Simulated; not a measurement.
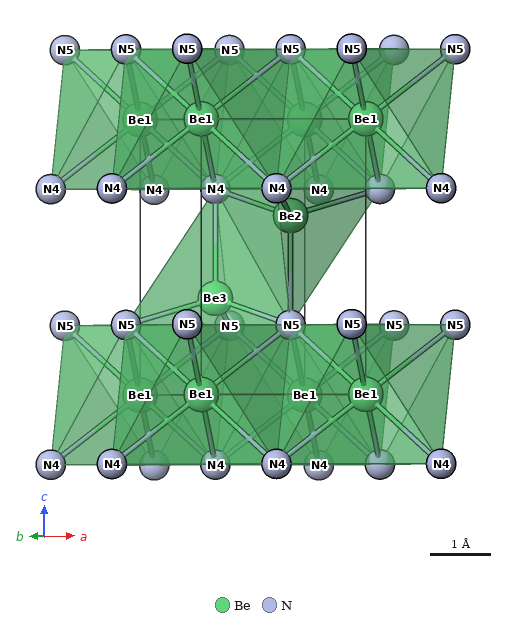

The structure (polyhedral view of the cell of the calculation, seen at an oblique angle; polyhedra are completed across the faces of the cell; atoms are numbered from 1 in the order of the input).

**What a change does: single-point calculation on Be$_{3}$N$_{2}$**

System: Be$_{3}$N$_{2}$ (P-3m1, 5 atoms in the cell).
Method of the first run: DFT PBE+D3(BJ), scalar-relativistic, plane waves, PAW, no spin polarisation.

The structure derives from a Materials Project entry. Text and figures count atoms from 1; the logs count them from 0 in places.

**Input file, the first run**
```yaml
crystal:
  lattice:
    - [2.817777714, 0.0, 0.0]
    - [-1.408888857, 2.4402670826, 0.0]
    - [0.0, 0.0, 4.667022]
  atoms:
    - { symbol: Be, position: [0.0, 0.0, 0.0] }
    - { symbol: Be, position: [0.6666666667, 0.3333333333, 0.649633] }
    - { symbol: Be, position: [0.3333333333, 0.6666666667, 0.350367] }
    - { symbol: "N", position: [0.3333333333, 0.6666666667, 0.747058] }
    - { symbol: "N", position: [0.6666666667, 0.3333333333, 0.252942] }
basis:
  ecutwfc: 420
kpoints:
  mp_grid: { grid: [9, 9, 6] }
hamiltonian:
  xc: pbe
  dispersion: d3bj
scf:
  occupations: { method: gaussian, width: 0.05 }
output:
  forces: true
  stress: true
  eigenvalues: true
```

Command:
```bash
dft run input.yaml --threads 1 --pin off --max-ram 1228MiB --backend cpu --events-out ev --progress --plain --runs-dir out
```

Hardware: 1 thread of an x86-64 CPU, shared host.

**Output, shortened to warnings, some set-up lines, iterations and results (the first run)**
```
Basis set: ecut = 420 eV, 627 PW (Γ), exchange–correlation on 40×40×64 points (8 copies of the dense FFT grid, shifted against one another)
Symmetry: 12 space group operations
k-points: 62 of 486
Initial density: superposition of atomic densities (neutral atoms: chi_scale 0, normalization atom), corrected by the library's trained network
[...]
SCF iter   1: F=—  HF=-1052.041485 eV  |F-HF|=—  |Δ(HF+E_count)|=         —  Δρ=2.35e-3  dr2=3.90e-3  ethr=1.77e-3  ⟨swp⟩=5.6  Hψ=4979  notcnv=0
SCF iter   2: F=—  HF=-1052.040890 eV  |F-HF|=—  |Δ(HF+E_count)|=   5.94e-4  Δρ=1.04e-3  dr2=2.45e-4  ethr=2.44e-5  ⟨swp⟩=2.4  Hψ=1715  notcnv=0
SCF iter   3: F=—  HF=-1052.040855 eV  |F-HF|=—  |Δ(HF+E_count)|=   3.53e-5  Δρ=5.09e-4  dr2=3.68e-5  ethr=1.53e-6  ⟨swp⟩=2.2  Hψ=1052  notcnv=0
SCF iter   4: F=—  HF=-1052.040884 eV  |F-HF|=—  |Δ(HF+E_count)|=   2.92e-5  Δρ=1.91e-4  dr2=5.53e-6  ethr=2.30e-7  ⟨swp⟩=2.0  Hψ=1168  notcnv=0
SCF iter   5: F=—  HF=-1052.040883 eV  |F-HF|=—  |Δ(HF+E_count)|=   7.78e-7  Δρ=3.68e-5  dr2=1.93e-7  ethr=3.46e-8  ⟨swp⟩=2.0  Hψ=1166  notcnv=0
SCF iter   6: F=-1052.040883 eV  HF=-1052.040883 eV  |F-HF|=1.05e-9  |Δ(HF+E_count)|=   1.17e-8  Δρ=3.42e-6  dr2=1.36e-9  ethr=6.25e-10  ⟨swp⟩=4.1  Hψ=2407  notcnv=0
SCF 1 converged in 6 iterations: F = -1052.040883 eV  dr2 = 1.36e-9
SCF converged after 6 iterations
Free energy (F): -1052.040883 eV
Harris-Foulkes:  -1052.040883 eV  (|F-HF|=1.05e-9)
Internal energy: -1052.040883 eV  (E = F + TS)
E sigma→0 (E₀):  -1052.040883 eV
Fermi energy:    11.345401 eV
--- Per-component energies (eV) ---
  E_band       = 42.215916
  E_kinetic    = 332.685125
  E_local      = -371.920220  (includes V_loc(G=0)·N_el)
  E_nonlocal   = 103.767847
  E_hartree    = 119.971667
  E_xc         = -182.571861
  E_vxc        = -219.370576  (∫ρ·V_xc dr)
  E_paw        = -433.627309  (= ΣΔE_a)
  E_vpaw       = -42.889647  (= ΣTr[D̂ρ^β])
  E_aug_tail   = 0.000196  (compensation charges beyond the density's cutoff)
  E_ewald      = -618.836594
  E_disp       = -1.509734  (pairwise vdW)
  E_smearing   = -0.000000  (= −TS)
  E_closure    = -0.000000  (closes the sum)
  Σ components = -1052.040883   (vs F -1052.040883, Δ=0.00e0)
--- Forces (eV/Å), atoms counted from 1 ---
  atom   1  Be    -0.00000000    -0.00000000     0.00000000
  atom   2  Be     0.00000000     0.00000000     0.00012218
  atom   3  Be     0.00000000    -0.00000000    -0.00012218
  atom   4  N      0.00000000     0.00000000     0.01899900
  atom   5  N      0.00000000    -0.00000000    -0.01899900
  max |Σ_I F_I| component: 7.40e-17 eV/Å
--- Stress (GPa, compression-positive) ---
       -7.436216       0.000000       0.000000
        0.000000      -7.436216      -0.000000
        0.000000      -0.000000      -7.525042
  P = ⅓ Tr σ = -7.4658 GPa (-74.658 kbar)
```

The second run used a changed input.

**The two runs side by side**

```tsv
quantity	the first run	the second run
outcome	converged	converged
free energy per atom (eV)	−210.4082	−210.3681
gap on the mesh (eV)	4.30	5.09
pressure (GPa)	−7.47	−7.47
largest force (eV/Å)	0.019	0.158
SCF iterations	6	6
irreducible k-points	62	6
plane waves at Γ	627	627
```

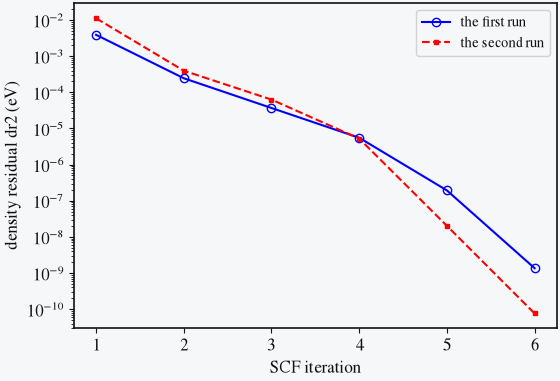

Convergence of the two runs: density residual dr2 against the SCF iteration. The first run takes 6 iterations in all, and the second run takes 6.

What was changed in the input?

The change (lines with − go, lines with + come):
```diff
-  mp_grid: { grid: [9, 9, 6] }
+  mp_grid: { grid: [3, 3, 2] }
```

The free energy of the second run is 40.1 meV per atom higher, which measures how much it depends on this numerical setting. The gap on the mesh goes from 4.30 to 5.09 eV. The largest force goes from 0.019 to 0.158 eV/Å. The number of SCF iterations is the same. The irreducible k-points go from 62 to 6.

**Output, shortened to warnings, some set-up lines, iterations and results (the second run)**
```
Basis set: ecut = 420 eV, 627 PW (Γ), exchange–correlation on 40×40×64 points (8 copies of the dense FFT grid, shifted against one another)
Symmetry: 12 space group operations
k-points: 6 of 18
Initial density: superposition of atomic densities (neutral atoms: chi_scale 0, normalization atom), corrected by the library's trained network
[...]
SCF iter   1: F=—  HF=-1051.843560 eV  |F-HF|=—  |Δ(HF+E_count)|=         —  Δρ=4.60e-3  dr2=1.12e-2  ethr=1.77e-3  ⟨swp⟩=5.2  Hψ=478  notcnv=0
SCF iter   2: F=—  HF=-1051.840665 eV  |F-HF|=—  |Δ(HF+E_count)|=   2.89e-3  Δρ=1.38e-3  dr2=3.96e-4  ethr=7.01e-5  ⟨swp⟩=2.7  Hψ=173  notcnv=0  defer=6
SCF iter   3: F=—  HF=-1051.840595 eV  |F-HF|=—  |Δ(HF+E_count)|=   7.00e-5  Δρ=6.75e-4  dr2=6.29e-5  ethr=2.47e-6  ⟨swp⟩=2.5  Hψ=114  notcnv=0
SCF iter   4: F=—  HF=-1051.840621 eV  |F-HF|=—  |Δ(HF+E_count)|=   2.53e-5  Δρ=1.67e-4  dr2=5.24e-6  ethr=3.93e-7  ⟨swp⟩=2.7  Hψ=104  notcnv=0
SCF iter   5: F=-1051.840620 eV  HF=-1051.840620 eV  |F-HF|=1.74e-8  |Δ(HF+E_count)|=   5.03e-7  Δρ=1.41e-5  dr2=2.02e-8  ethr=3.27e-8  ⟨swp⟩=2.7  Hψ=124  notcnv=0
SCF iter   6: F=-1051.840620 eV  HF=-1051.840620 eV  |F-HF|=3.30e-11  |Δ(HF+E_count)|=   1.99e-8  Δρ=7.15e-7  dr2=7.62e-11  ethr=1.27e-10  ⟨swp⟩=1.3  Hψ=226  notcnv=0
SCF 1 converged in 6 iterations: F = -1051.840620 eV  dr2 = 7.62e-11
SCF converged after 6 iterations
Free energy (F): -1051.840620 eV
Harris-Foulkes:  -1051.840620 eV  (|F-HF|=3.30e-11)
Internal energy: -1051.840620 eV  (E = F + TS)
E sigma→0 (E₀):  -1051.840620 eV
Fermi energy:    11.745009 eV
--- Per-component energies (eV) ---
  E_band       = 42.911136
  E_kinetic    = 333.541037
  E_local      = -372.702004  (includes V_loc(G=0)·N_el)
  E_nonlocal   = 103.442086
  E_hartree    = 120.467589
  E_xc         = -182.560221
  E_vxc        = -219.351828  (∫ρ·V_xc dr)
  E_paw        = -433.682977  (= ΣΔE_a)
  E_vpaw       = -42.953458  (= ΣTr[D̂ρ^β])
  E_aug_tail   = 0.000197  (compensation charges beyond the density's cutoff)
  E_ewald      = -618.836594
  E_disp       = -1.509734  (pairwise vdW)
  E_smearing   = -0.000000  (= −TS)
  E_closure    = 0.000000  (closes the sum)
  Σ components = -1051.840620   (vs F -1051.840620, Δ=0.00e0)
--- Forces (eV/Å), atoms counted from 1 ---
  atom   1  Be    -0.00000000     0.00000000     0.00000000
  atom   2  Be     0.00000000     0.00000000     0.11290474
  atom   3  Be    -0.00000000    -0.00000000    -0.11290474
  atom   4  N      0.00000000     0.00000000    -0.15756787
  atom   5  N      0.00000000    -0.00000000     0.15756787
  max |Σ_I F_I| component: 2.78e-17 eV/Å
--- Stress (GPa, compression-positive) ---
       -6.419602       0.000000      -0.000000
        0.000000      -6.419602      -0.000000
        0.000000      -0.000000      -9.581321
  P = ⅓ Tr σ = -7.4735 GPa (-74.735 kbar)
```

For the first run: The cell is under a tension of 7.5 GPa at this level, so it is not at its volume of zero pressure. For the second run: These settings are looser than, or depart from, a standard set-up, so the numbers are not reference values for this system.

Of two timed runs behind this (inputs of 5 atoms), the shorter took 0.43 s of wall time and the longer 1.1 s, on one thread (processor not recorded). Among them: PBE+D3(BJ) single point, 1.1 s. The program was a development build.
